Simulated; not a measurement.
**What a change does: single-point calculation on TiSi**

System: TiSi (Cmmm, 8 atoms in the cell).
Method of run 1: DFT LDA, scalar-relativistic, plane waves, PAW, no spin polarisation.

The structure derives from a Materials Project entry. Text and figures count atoms from 1; the logs count them from 0 in places.

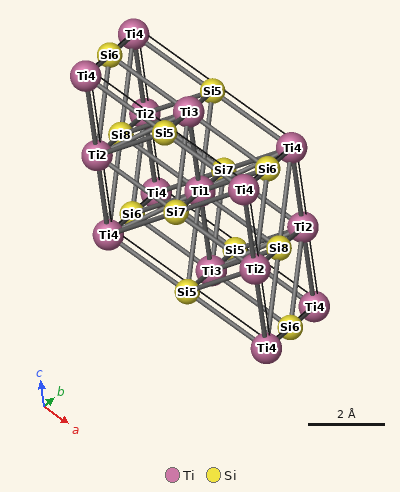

The input geometry (ball-and-stick view of the cell of the calculation, seen slightly off an axis; atoms are numbered from 1 in the order of the input). An atom can appear more than once, as a periodic image.

## Input, run 1
```yaml
crystal:
  lattice:
    - [-3.7695186806, 3.5724520422, 0.0]
    - [3.7695186806, 3.5724520422, 0.0]
    - [0.0, -3.5724520422, -4.0875910419]
  atoms:
    - { symbol: Ti, position: [0.4746220462, 0.4746220462, 0.4492440924] }
    - { symbol: Ti, position: [0.9746220462, 0.9746220462, 0.4492440924] }
    - { symbol: Ti, position: [0.4746220462, 0.4746220462, 0.9492440924] }
    - { symbol: Ti, position: [0.9746220462, 0.9746220462, 0.9492440924] }
    - { symbol: Si, position: [0.4746279538, 0.9746279538, 0.9492559076] }
    - { symbol: Si, position: [0.9746279538, 0.4746279538, 0.9492559076] }
    - { symbol: Si, position: [0.4746279538, 0.9746279538, 0.4492559076] }
    - { symbol: Si, position: [0.9746279538, 0.4746279538, 0.4492559076] }
basis:
  ecutwfc: 420
kpoints:
  mp_grid: { grid: [8, 8, 8] }
hamiltonian:
  xc: lda
scf:
  occupations: { method: gaussian, width: 0.15 }
output:
  forces: true
  stress: true
  eigenvalues: true
```

Launched with:
```bash
dft run input.yaml --threads 2 --pin off --max-ram 5120MiB --backend cpu --events-out ev --progress --plain --runs-dir out
```

Hardware: 2 threads of Intel Xeon (Granite Rapids), 32 GiB of memory available, shared host.

## Output, shortened to warnings, some set-up lines, iterations and results (run 1)
```
Warning: the atoms were moved onto the symmetric positions of the space group found under crystal.symmetry.tolerance 1.0e-5 (fractional; no operation is sought that the atoms, as they stand in a round, miss by more than twice it, and no atom is moved by as much as it), and the run uses the moved positions. Before a round's move an operation carried an atom to 4.83e-5 Å from where it should land, …
Basis set: ecut = 420 eV, 2151 PW (Γ)
Symmetry: 32 space group operations
k-points: 95 of 512
Initial density: superposition of atomic densities (neutral atoms: chi_scale 0, normalization atom), corrected by the library's trained network
[...]
SCF iter   1: F=—  HF=-12240.884565 eV  |F-HF|=—  |Δ(HF+E_count)|=         —  Δρ=6.37e-3  dr2=2.66e-2  ethr=1.77e-3  ⟨swp⟩=5.5  Hψ=15452  notcnv=0
SCF iter   2: F=—  HF=-12240.878749 eV  |F-HF|=—  |Δ(HF+E_count)|=   5.82e-3  Δρ=3.62e-3  dr2=9.77e-3  ethr=4.16e-5  ⟨swp⟩=1.4  Hψ=4611  notcnv=0
SCF iter   3: F=—  HF=-12240.876347 eV  |F-HF|=—  |Δ(HF+E_count)|=   2.40e-3  Δρ=4.75e-4  dr2=1.73e-4  ethr=1.53e-5  ⟨swp⟩=2.4  Hψ=4902  notcnv=0
SCF iter   4: F=—  HF=-12240.876288 eV  |F-HF|=—  |Δ(HF+E_count)|=   5.91e-5  Δρ=9.00e-5  dr2=7.01e-6  ethr=2.70e-7  ⟨swp⟩=2.6  Hψ=6660  notcnv=0
SCF iter   5: F=—  HF=-12240.876268 eV  |F-HF|=—  |Δ(HF+E_count)|=   1.99e-5  Δρ=2.20e-5  dr2=4.51e-7  ethr=1.09e-8  ⟨swp⟩=2.0  Hψ=5109  notcnv=0
SCF iter   6: F=-12240.876268 eV  HF=-12240.876268 eV  |F-HF|=1.61e-8  |Δ(HF+E_count)|=   6.92e-8  Δρ=5.29e-6  dr2=2.89e-8  ethr=1.56e-10  ⟨swp⟩=8.1  Hψ=15074  notcnv=0
SCF 1 converged in 6 iterations: F = -12240.876268 eV  dr2 = 2.89e-8
SCF converged after 6 iterations
Free energy (F): -12240.876268 eV
Harris-Foulkes:  -12240.876268 eV  (|F-HF|=1.61e-8)
Internal energy: -12240.827719 eV  (E = F + TS)
E sigma→0 (E₀):  -12240.851993 eV
Entropy (-TS):   -0.048549 eV (-6.069 meV/atom)
Fermi energy:    14.106002 eV
--- Per-component energies (eV) ---
  E_band       = -457.648118
  E_kinetic    = 1279.050595
  E_local      = -3741.492508  (includes V_loc(G=0)·N_el)
  E_nonlocal   = 156.947169
  E_hartree    = 1621.540527
  E_xc         = -618.582383
  E_vxc        = -691.759701  (∫ρ·V_xc dr)
  E_paw        = -5943.764522  (= ΣΔE_a)
  E_vpaw       = -703.470311  (= ΣTr[D̂ρ^β])
  E_aug_tail   = 0.000422  (compensation charges beyond the density's cutoff)
  E_ewald      = -4996.168141
  E_core_change = 1.641124  (= ΣΔE_core)
  E_smearing   = -0.048549  (= −TS)
  E_closure    = 0.000000  (closes the sum)
  Σ components = -12240.876268   (vs F -12240.876268, Δ=0.00e0)
--- Forces (eV/Å), atoms counted from 1 ---
  atom   1  Ti    -0.00000000    -0.00000000     0.00000000
  atom   2  Ti    -0.00000000    -0.00000000     0.00000000
  atom   3  Ti    -0.00000000    -0.00000000    -0.00000000
  atom   4  Ti    -0.00000000     0.00000000    -0.00000000
  atom   5  Si    -0.00000000    -0.00000000     0.00000000
  atom   6  Si    -0.00000000    -0.00000000     0.00000000
  atom   7  Si    -0.00000000    -0.00000000     0.00000000
  atom   8  Si    -0.00000000    -0.00000000     0.00000000
  max |Σ_I F_I| component: 8.46e-22 eV/Å
--- Stress (GPa, compression-positive) ---
       -0.007464       0.000000      -0.000000
        0.000000       0.028298       0.000000
       -0.000000       0.000000      -0.051543
  P = ⅓ Tr σ = -0.0102 GPa (-0.102 kbar)
```

The input of run 2 differs as follows (lines with − go, lines with + come):
```diff
+  hubbard: { sites: [{ species: Ti, l: d, u_eff: 2.0 }], double_counting: fll }
```

What does this change do to the results?

The total energies belong to different models, so their difference says nothing on which is more stable or more accurate. The pressure goes from −0.01 to 2.94 GPa. The SCF takes 8 iterations against 6. On the same kind of shared host run 2 took about 1.7 times as long. The two runs start from different initial densities, which also moves the count.

## Output, shortened to warnings, some set-up lines, iterations and results (run 2)
```
Warning: the atoms were moved onto the symmetric positions of the space group found under crystal.symmetry.tolerance 1.0e-5 (fractional; no operation is sought that the atoms, as they stand in a round, miss by more than twice it, and no atom is moved by as much as it), and the run uses the moved positions. Before a round's move an operation carried an atom to 4.83e-5 Å from where it should land, …
Basis set: ecut = 420 eV, 2151 PW (Γ)
Symmetry: 32 space group operations
k-points: 95 of 512
Initial density: superposition of atomic densities (chi_scale 0.1, normalization cell, long waves of neutral atoms under a Hubbard term (reshape's long-wave potential 0.00 eV rms, cloud 2.71 Å wide))
[...]
SCF iter   1: F=—  HF=-12232.569057 eV  |F-HF|=—  |Δ(HF+E_count)|=         —  Δρ=4.58e-2  dr2=2.24e0  ethr=3.10e-3  ⟨swp⟩=5.6  Hψ=15530  notcnv=0
SCF iter   2: F=—  HF=-12232.633353 eV  |F-HF|=—  |Δ(HF+E_count)|=   6.43e-2  Δρ=2.63e-2  dr2=1.09e0  ethr=3.10e-3  ⟨swp⟩=2.6  Hψ=6094  notcnv=0  defer=133
SCF iter   3: F=—  HF=-12232.593516 eV  |F-HF|=—  |Δ(HF+E_count)|=   3.98e-2  Δρ=1.17e-2  dr2=1.43e-1  ethr=1.70e-3  ⟨swp⟩=2.9  Hψ=6514  notcnv=0  defer=136
SCF iter   4: F=—  HF=-12232.534958 eV  |F-HF|=—  |Δ(HF+E_count)|=   5.86e-2  Δρ=1.97e-3  dr2=4.66e-3  ethr=2.23e-4  ⟨swp⟩=2.5  Hψ=7795  notcnv=0  defer=134
SCF iter   5: F=—  HF=-12232.536135 eV  |F-HF|=—  |Δ(HF+E_count)|=   1.18e-3  Δρ=5.52e-4  dr2=3.32e-4  ethr=7.28e-6  ⟨swp⟩=2.0  Hψ=5150  notcnv=0  defer=134
SCF iter   6: F=—  HF=-12232.536085 eV  |F-HF|=—  |Δ(HF+E_count)|=   5.06e-5  Δρ=1.76e-4  dr2=4.08e-5  ethr=5.18e-7  ⟨swp⟩=2.7  Hψ=6826  notcnv=0  defer=134
SCF iter   7: F=—  HF=-12232.536078 eV  |F-HF|=—  |Δ(HF+E_count)|=   7.00e-6  Δρ=1.87e-5  dr2=3.28e-7  ethr=6.38e-8  ⟨swp⟩=2.1  Hψ=5085  notcnv=0  defer=136
SCF iter   8: F=-12232.536078 eV  HF=-12232.536078 eV  |F-HF|=4.42e-9  |Δ(HF+E_count)|=   7.60e-8  Δρ=3.43e-6  dr2=1.26e-8  ethr=1.56e-10  ⟨swp⟩=9.5  Hψ=15610  notcnv=0
SCF 1 converged in 8 iterations: F = -12232.536078 eV  dr2 = 1.26e-8
SCF converged after 8 iterations
Free energy (F): -12232.536078 eV
Harris-Foulkes:  -12232.536078 eV  (|F-HF|=4.42e-9)
Internal energy: -12232.481888 eV  (E = F + TS)
E sigma→0 (E₀):  -12232.508983 eV
Entropy (-TS):   -0.054190 eV (-6.774 meV/atom)
Fermi energy:    14.253611 eV
--- Per-component energies (eV) ---
  E_band       = -460.640470
  E_kinetic    = 1278.045295
  E_local      = -3732.380882  (includes V_loc(G=0)·N_el)
  E_nonlocal   = 155.880086
  E_hartree    = 1613.894828
  E_xc         = -618.991938
  E_vxc        = -692.224877  (∫ρ·V_xc dr)
  E_hubbard    = 8.208537  (on-site DFT+U / exact-exchange correction)
  E_vhub       = 3.809885  (the Hubbard potential's part of the band-sum identity)
  E_paw        = -5942.611216  (= ΣΔE_a)
  E_vpaw       = -701.558665  (= ΣTr[D̂ρ^β])
  E_aug_tail   = 0.000420  (compensation charges beyond the density's cutoff)
  E_ewald      = -4996.168141
  E_core_change = 1.641124  (= ΣΔE_core)
  E_smearing   = -0.054190  (= −TS)
  E_closure    = -0.000000  (closes the sum)
  Σ components = -12232.536078   (vs F -12232.536078, Δ=0.00e0)
--- Forces (eV/Å), atoms counted from 1 ---
  atom   1  Ti    -0.00000000    -0.00000000     0.00000000
  atom   2  Ti    -0.00000000     0.00000000    -0.00000000
  atom   3  Ti    -0.00000000    -0.00000000     0.00000000
  atom   4  Ti    -0.00000000    -0.00000000     0.00000000
  atom   5  Si    -0.00000000     0.00000000     0.00000000
  atom   6  Si    -0.00000000    -0.00000000    -0.00000000
  atom   7  Si    -0.00000000     0.00000000     0.00000000
  atom   8  Si    -0.00000000    -0.00000000    -0.00000000
  max |Σ_I F_I| component: 8.49e-22 eV/Å
--- Stress (GPa, compression-positive) ---
        2.922999       0.000000      -0.000000
        0.000000       3.262356       0.000000
       -0.000000       0.000000       2.622132
  P = ⅓ Tr σ = 2.9358 GPa (29.358 kbar)
Occupation matrices written to [file]
```

## The two runs side by side

| quantity | run 1 | run 2 |
| --- | --- | --- |
| outcome | converged | converged |
| free energy per atom (eV) | −1530.1095 | −1529.0670 |
| energy per atom, smearing taken to zero (eV) | −1530.1065 | −1529.0636 |
| gap on the mesh (eV) | 0.00 | 0.00 |
| pressure (GPa) | −0.01 | 2.94 |
| largest force (eV/Å) | 0.000 | 0.000 |
| SCF iterations | 6 | 8 |
| irreducible k-points | 95 | 95 |
| plane waves at Γ | 2151 | 2151 |
| wall time (shared host) | 6 s | 10 s |

For both runs: Warnings: the structure was made exactly symmetric.
